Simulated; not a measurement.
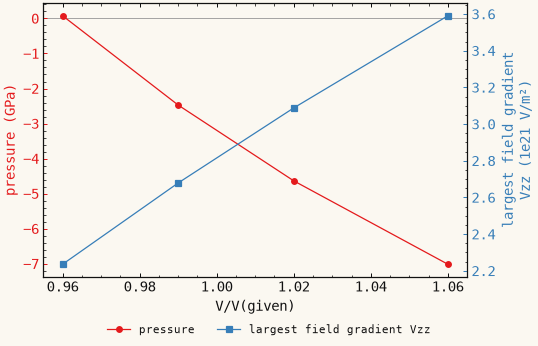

**Figure.** Pressure and largest field gradient Vzz against V/V(given) for ZrBr, space group R-3m (No. 166).

V(given) is 24.86 Å³/atom.

The pressure falls from 0.074 GPa at V/V(given) 0.96 to −7.014 GPa at 1.06. The largest field gradient Vzz rises from 2.236 1e21 V/m² at V/V(given) 0.96 to 3.590 1e21 V/m² at 1.06.

Method: periodic Kohn-Sham DFT of a crystal at fixed atoms, scaled to the stated factor times the given cell; pressure positive in compression. Level: LDA.

- method: all-electron PAW
- relativity: scalar
- k mesh: 10×10×10
- occupations: Fermi–Dirac
- smearing width: 0.02 eV
- nucleus: Gaussian

Cell as given: a = 9.573 Å, b = 9.573 Å, c = 9.573 Å, α = 21.09°, β = 21.09°, γ = 21.09°; 4 atoms.

Caveats: no gap: field gradients move with the k mesh; the atomic fractions, and in a volume scan the shape, are frozen while scaling, which makes layered, chain and framework solids too stiff.

Input of one of the runs behind the figure:
```
crystal:
  lattice:
    - [1.7631514035, 1.0179559374, 9.4189686933]
    - [-1.7631514035, 1.0179559374, 9.4189686933]
    - [0.0, -2.0359118749, 9.4189686933]
  atoms:
    - { symbol: Zr, position: [0.2092, 0.2092, 0.2092] }
    - { symbol: Zr, position: [0.7908, 0.7908, 0.7908] }
    - { symbol: Br, position: [0.3917, 0.3917, 0.3917] }
    - { symbol: Br, position: [0.6083, 0.6083, 0.6083] }
kpoints:
  mp_grid: { grid: [10, 10, 10] }
scf:
  occupations: { method: fermi_dirac, width: 0.02 }
hamiltonian:
  xc: lda
  pseudopotentials: { kind: all_electron, datasets: crystal }
output:
  forces: true
  stress: true
  eigenvalues: true
  efg: { contact_densities: true }
```

Launched with:
```bash
dft run input.yaml --threads 1 --pin off --max-ram 4096MiB --backend cpu --events-out ev --progress --plain --runs-dir out
```

Cost: 4 timed runs behind this (inputs of 4 atoms) took 46 to 50 s of wall time each, on one thread of Arm Neoverse V1. The hosts were shared, and the program was a development build.
